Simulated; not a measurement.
## Electronic structure of AlN in real space

The calculation's input:

```
crystal:
  lattice:
    - [3.3121157418, 0.0, 0.0]
    - [-1.6560578709, 2.8683763727, 0.0]
    - [0.0, 0.0, 4.187563]
  atoms:
    - { symbol: Al, position: [0.6666666667, 0.3333333333, 0.25] }
    - { symbol: Al, position: [0.3333333333, 0.6666666667, 0.75] }
    - { symbol: "N", position: [0.6666666667, 0.3333333333, 0.75] }
    - { symbol: "N", position: [0.3333333333, 0.6666666667, 0.25] }
hamiltonian:
  xc: { exchange: pbe, correlation: pbe, exx: { coeff: 0.5, omega: 0.2 } }
  pseudopotentials: { kind: paw }
kpoints:
  mp_grid: { grid: [5, 5, 4] }
scf:
  occupations: { method: fermi_dirac, width: 0.05 }
output:
  forces: true
  stress: true
  eigenvalues: true
  write_density: true
  write_potential: true
  elf: true
  volumetric_format: npy
```

Launched as:

```sh
dft run input.yaml --threads 2 --pin off --max-ram 5632MiB --backend cpu --events-out ev --progress --plain --runs-dir out
```

Below, planes, directions and counts refer to the conventional cell (a = 3.31 Å, b = 3.31 Å, c = 4.19 Å, α = 90.00°, β = 90.00°, γ = 120.00°).

Space group P6₃/mmc; a cell that goes back to a database of computed crystals (as listed there, or changed since), not necessarily the ambient phase; computed pressure about −11 GPa in this cell.

Computed with Kohn-Sham DFT of a periodic cell, HSE06 form with a typed share of exact exchange, built-in PAW.

In a PAW calculation such maps are meaningful between the atoms, not at the nuclei.

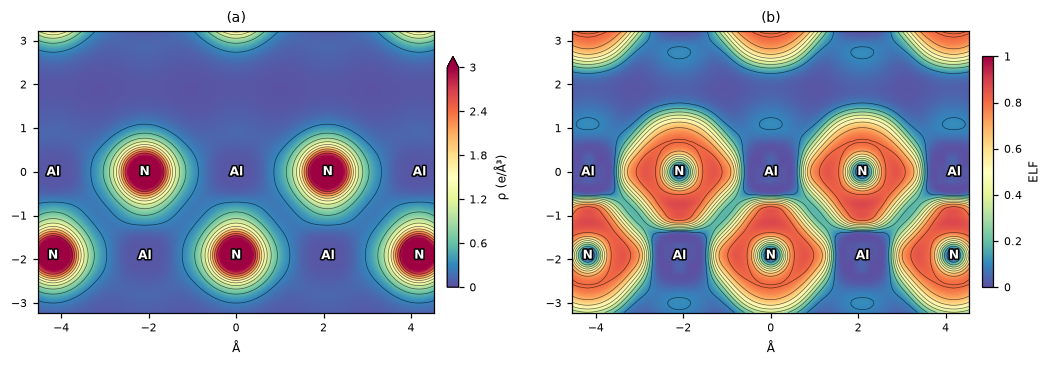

Figure 1. (a) valence pseudo-density; (b) ELF on the (110) plane of the conventional cell.

Q: What does the map show?

A:
- The section cuts through Al and N sites.
- Al–N (1.91 Å): the density is about 0.67 e/Å³ at the midpoint; the ELF peaks at about 0.90 in the valence shell of N, 0.8 Å from its nucleus, and is about 0.85 at the midpoint.
- Al–N (2.09 Å): the density is about 0.46 e/Å³ at the midpoint; the ELF peaks at about 0.85 in the valence shell of N, 0.8 Å from its nucleus, and is about 0.80 at the midpoint.
- Between the atoms the lowest density in this plane is 0.03 e/Å³.

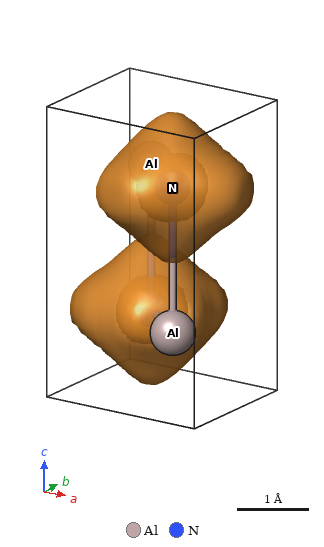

Figure 2. Isosurface of the ELF at 0.75 (orange), seen slightly off an axis. Only the valence region is drawn (cores and ρ < 0.01 e/Å³ removed). Sticks mark near contacts.

Q: Where are the electrons localised?

A: The ELF exceeds this value in two regions on N in which the atom's valence shell and bonds are merged, counted in one cell of 4 atoms. Any copies at cell faces, edges or corners count once.

Q: Metal or insulator at this level of theory?

A: It is gapped, with a Kohn–Sham gap of 5.9 eV on the k-point mesh (the band edges may lie off the mesh, which would make the gap smaller).

A run of the calculation behind this (4 atoms in its input) took 5 s of wall time on 2 threads of Intel Xeon 6975P-C (Granite Rapids), with a peak memory of 0.72 GiB. The host was shared, so the time is rough. The program was a development build.
